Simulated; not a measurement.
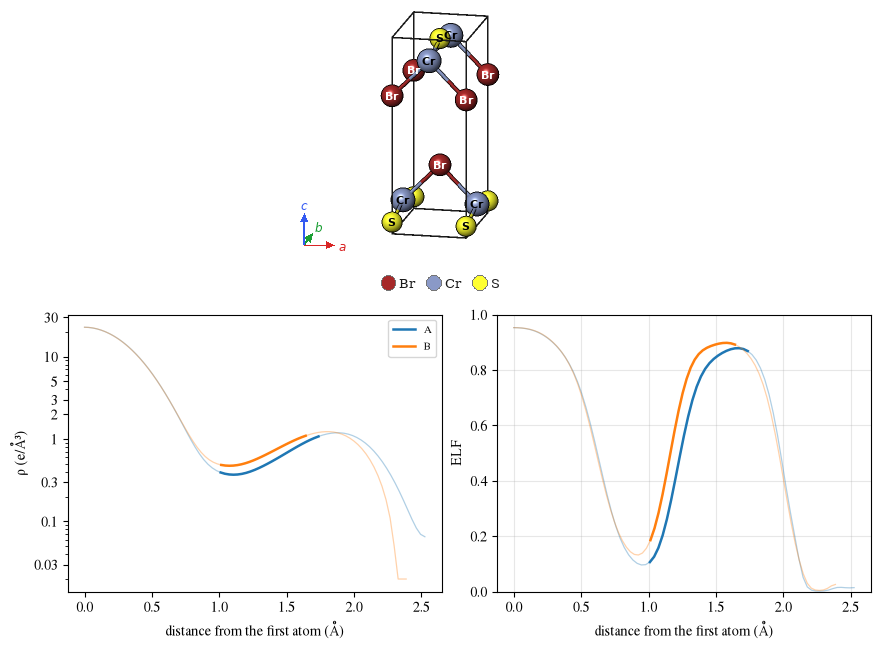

Figure. CrSBr. Valence charge density (pseudo) and ELF along straight lines between neighbouring atoms. Thin, pale parts lie inside the atomic spheres. The structure is drawn too.

Space group Pmmn; a structure from a database of computed crystals, not necessarily the ambient phase; started from the CrSBr prototype, which need not be the ambient phase; changed on purpose from its base cell (volume × 1.040).

Method: DFT PBE, spin-orbit coupling, plane waves, PAW.

Core electrons are frozen (PAW), and the valence fields are smoothed inside the atomic spheres.

Q: Which curve belongs to which contact (Cr–Br and Cr–S)? The first atom named is at distance zero.

A: Curve A: Cr–Br (2.53 Å): ρ at the midpoint is about 0.42 e/Å³, with its minimum of 0.37 e/Å³ about 1.1 Å from Cr; the ELF is about 0.55 at the midpoint. Curve B: Cr–S (2.39 Å): ρ is about 0.51 e/Å³ halfway; the ELF peaks at about 0.90 in the valence shell of S, 0.8 Å from its nucleus, and is about 0.60 at the midpoint.

Run time: the PBE fixed-volume relaxation with spin-orbit coupling behind this (6 atoms in its input) took 1.9 min of wall time on 4 threads of AMD EPYC 9R45 (Zen 5), with a peak memory of 1.8 GiB. The host was shared, so the time is rough. The program was a development build.
